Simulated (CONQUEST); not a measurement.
**W: 7 runs along one coordinate**

System: W (Im-3m, 2 atoms in the cell).
Method: Kohn-Sham DFT of a periodic cell, PBEsol, PseudoDojo NC PBEsol, no spin polarisation (CONQUEST 1.3).

The 7 runs differ only in the geometry, by an even scaling of the cell at fixed fractional positions. The structure derives from an entry of the Crystallography Open Database.

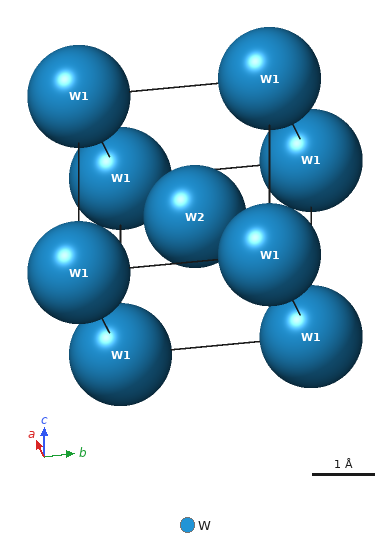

Figure 1. The structure of run 4 (spheres-only view of the cell of the calculation, seen at an oblique angle; atoms are numbered from 1 in the order of the input). An atom can appear more than once, as a periodic image.

### Input of run 4
```
IO.Title W
IO.Coordinates coords.dat
IO.FractionalAtomicCoords T
IO.Iprint 2
IO.Iprint_init 1
General.NumberOfSpecies 1
General.PseudopotentialType hamann
AtomMove.TypeOfRun static
AtomMove.FullStress T
Grid.PointsAlongX 32
Grid.PointsAlongY 32
Grid.PointsAlongZ 32
DM.SolutionMethod diagon
Diag.MPMesh T
Diag.GammaCentred T
Diag.MPMeshX 8
Diag.MPMeshY 8
Diag.MPMeshZ 8
Diag.kT 0.00183747
minE.SCTolerance 1e-6
SC.MaxIters 100
IO.AtomChargeOutput T
%block ChemicalSpeciesLabel
1 183.850 W
%endblock
```

Command:
```bash
OMP_NUM_THREADS=1 Conquest
```

Lattice vectors (Å) and fractional positions of run 4:
```
   3.164690    0.000000    0.000000
   0.000000    3.164690    0.000000
   0.000000    0.000000    3.164690
W   0.000000  0.000000  0.000000
W   0.500000  0.500000  0.500000
```

Run 3 has the same physical settings and fractional positions; its lattice vectors (Å) are:
```
   3.143450    0.000000    0.000000
   0.000000    3.143450    0.000000
   0.000000    0.000000    3.143450
```

### Results, with one run withheld

```csv
run,volume per atom (Å³),"free energy per atom, from the lowest run given (meV)",pressure (GPa)
1,14.897,70.89,24.57
2,15.214,31.58,15.61
3,15.531,?,?
4,15.848,0.00,0.79
5,16.165,3.89,−4.96
6,16.482,19.88,−10.81
7,16.798,46.62,−15.99
```

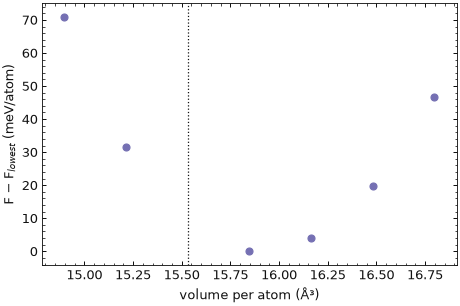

Figure 2. Free energy per atom of the runs given; the dotted line marks run 3.

Estimate the energy of run 3 from the others.

A cubic polynomial in V^(−2/3) (the Birch–Murnaghan form), fitted to the 6 runs given, misses them by at most 0.23 meV per atom. With x = V^(−2/3) − 0.15830 Å⁻², it reads F = −0.36999 + 412.48 x + 1.4477e+06 x² + 39436 x³ (meV per atom). At run 3 it gives 8.56 meV per atom, and the run itself gives 8.49. The slope of the fit gives a pressure −dF/dV of 7.96 GPa there, and the run prints 7.70 GPa. The two needn't agree exactly: the fit is approximate, and the printed stress is taken on a finite basis. The fit has its minimum at 15.899 Å³ per atom, where V d²F/dV² gives 324 GPa: the bulk modulus at this level, since symmetry fixes the shape and the positions.

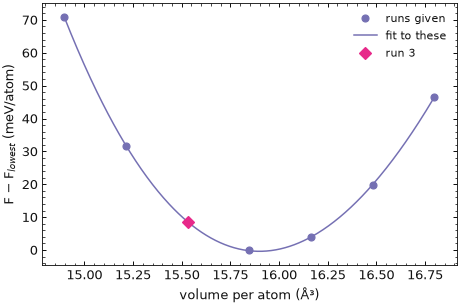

Figure 3. The fit and the withheld run.

### Some lines of the output (run 3)
```
[...]
          DFT Total Energy                 :      -151.631053206423928 Ha
          Free Energy (E-TS)               :      -151.640897302644333 Ha
          DFT Total Energy                 :      -151.639326926958063 Ha
          Free Energy (E-TS)               :      -151.640129488781128 Ha
          DFT Total Energy                 :      -151.639722503418511 Ha
          Free Energy (E-TS)               :      -151.640105216937712 Ha
          DFT Total Energy                 :      -151.639728780471785 Ha
          Free Energy (E-TS)               :      -151.640104842285950 Ha
          DFT Total Energy                 :      -151.639728789371645 Ha
          Free Energy (E-TS)               :      -151.640104647558843 Ha
          DFT Total Energy                 :      -151.639728476870403 Ha
      | Free Energy as E-TS      =      -151.640104647558843 Ha
      |* DFT total energy        =      -151.639728476870403 Ha
    force: Average pressure:      7.69709337 GPa
```

Notes: Spin–orbit coupling is left out, which matters for W. With a small basis of atomic orbitals these values can differ much from converged plane-wave results.

Timing: 7 timed runs behind this (PBEsol equation of state) took 1.7 to 2.2 min of wall time each (median 2.1 min), on one thread of AMD EPYC 7R43 (Zen 3). The hosts were shared with other jobs, which can slow a run.
